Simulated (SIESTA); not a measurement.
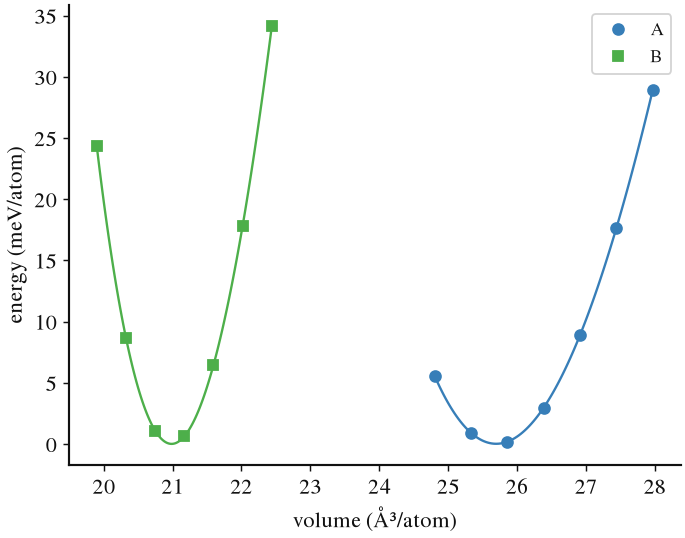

The figure compares two calculations of the energy against volume, each curve from its own zero. The first is for MgTe, space group P6_3/mmc (No. 194).

The cell holds 4 atoms.

Calculation (SIESTA 5.4.2): DFT in numerical atomic orbitals with pseudopotentials, no spin polarisation; energies at scaled volumes of the given cell, shape and fractions fixed, counted from the fit's minimum, third-order Birch-Murnaghan fit. Level: LDA.

- k mesh: 7×7×4
- occupations: Fermi–Dirac
- smearing width: 0.05 eV
- potentials: PseudoDojo 0.4 standard, converted to PSML, two zetas on semicore shells
- program settings: basis DZP, mesh cutoff 800 Ry

In the second, Mg is replaced by Pd on all its sites, which gives TePd in the same structure. The second calculation uses k mesh 7×7×5.

Question: Which of A and B is the second calculation, and what did the change do?

Answer: B. The equilibrium volume falls from 25.70 to 20.99 Å³/atom (−18 %) and the bulk modulus rises from 53.7 to 124.4 GPa (+132 %).

For both, limits of the calculation: mulliken charges of long orbitals; the atomic fractions, and in a volume scan the shape, are frozen while scaling, which makes layered, chain and framework solids too stiff.

V0 and the bulk modulus come from third-order Birch–Murnaghan fits.

Time and hardware: of two timed runs behind this (LDA equation of state; inputs of 4 atoms), the shorter needed 4.4 min of wall time and the longer 30 min, on one thread of Intel Xeon 6975P-C (Granite Rapids) or Intel Xeon at 2.5 GHz (Skylake/Cascade Lake). The hosts were shared with other jobs.
